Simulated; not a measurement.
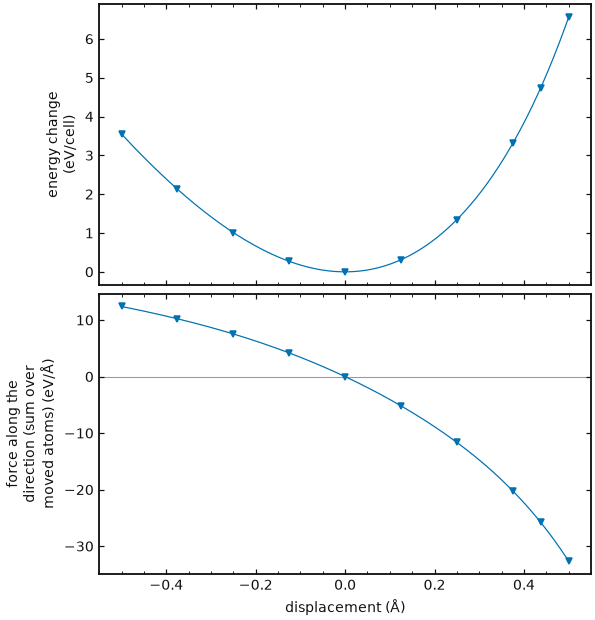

**Figure.** Energy change and force along the direction (sum over moved atoms) against displacement for SiC, space group P6_3mc (No. 186).

The energy rises on both sides of the starting structure, which is therefore the lowest of these points. The energy change is 3.55 eV/cell at displacement −0.5000 Å and 6.56 eV/cell at 0.5000 Å; the lowest computed point is at displacement 0.0000 Å (0.00 eV/cell). The force along the direction (sum over moved atoms) falls from 12.4 eV/Å at displacement −0.5000 Å to −32.6 eV/Å at 0.5000 Å, and changes sign near 0.00 Å. The harmonic force constant k (E = k x²/2 near the start) is 37.2 eV/Å².

Calculation: all atoms of one element of a crystal moved along a line, all else fixed, by plane-wave density functional theory with PAW datasets, free energies less that of the undisturbed cell; scalar-relativistic. Level: PBE, no spin polarisation.

wave cutoff 420 eV; k mesh 12×12×6; occupations Gaussian; smearing width 0.05 eV; k shift (0, 0, 0) (mesh steps); start relaxed; moved element Si; direction (−0.8167, −0.4715, −0.3327) (Cartesian unit vector).

Structure:
```xyz
4
Lattice="3.0920 0.0000 0.0000 -1.5460 2.6777 0.0000 0.0000 0.0000 5.0738" Properties=species:S:1:pos:R:3 pbc="T T T"
Si    0.0000    1.7852    0.0232
Si    1.5460    0.8926    2.5600
C     0.0000    1.7852    1.9302
C     1.5460    0.8926    4.4671
```

Run times: 10 of the runs behind this (PBE single point; inputs of 4 atoms) took 5.4 to 20 s of wall time each (median 16 s), on one thread of Intel Xeon Platinum 8259CL (Skylake/Cascade Lake). Launch command: `dft run input.yaml --threads 1 --pin off --max-ram 2560MiB --backend cpu --events-out ev --progress --plain --runs-dir out`. The hosts were shared with other jobs. The program was a development build.
